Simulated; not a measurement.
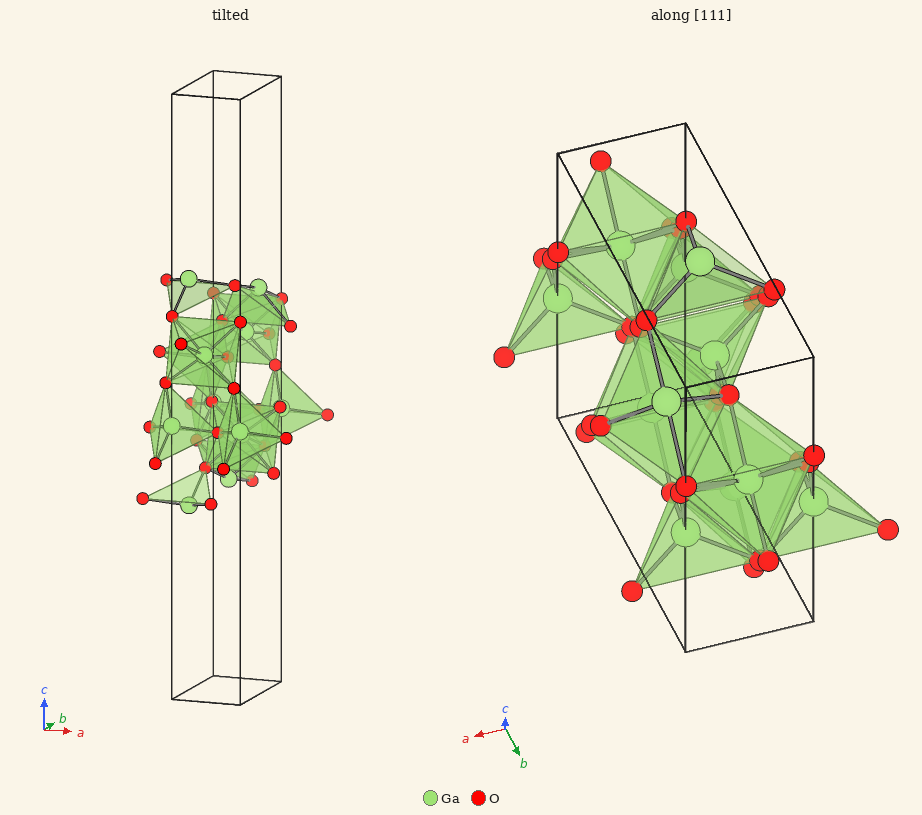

An orthographic polyhedral view of the structure, slightly off an axis and along [111]. The parallelepiped is the simulation cell. Some neighbours outside the box are added. Cell: a = 3.047 Å, b = 6.325 Å, c = 23.978 Å, α = 90.00°, β = 90.00°, γ = 103.94°.

Explain the picture.

Its composition is Ga4O5. The cell has 18 atoms, namely 8 Ga, 10 O. Within bonding distance, the neighbour counts come to Ga 3 to 6 (mean 4.2) and O 3 to 4 (mean 3.4). The contacts within bonding distance build Ga4O5 layers parallel to (001).

Starting structure: a structure based on an entry of the Crystallography Open Database, from which, or from its relaxed cell, a slab was cut. Earlier steps of the study, as a rule a relaxation of our own, may have changed the cell and positions, so they can lie some per cent off the listed ones. It was run through an electronic-structure code as a DFT input.

At this level of theory the run's own cell isn't at rest (forces up to 1.0 eV/Å), so its distances can differ from those at equilibrium, the more so the softer the solid.

Run time: the PBEsol single point behind this (18 atoms in its input) took 1.9 min of wall time on 2 threads of Arm Neoverse V2, with a peak memory of 1.2 GiB. Command: `dft run input.yaml --threads 2 --pin off --max-ram 5120MiB --backend cpu --events-out ev --progress --plain --runs-dir out`. The host was shared, and the program was a development build.
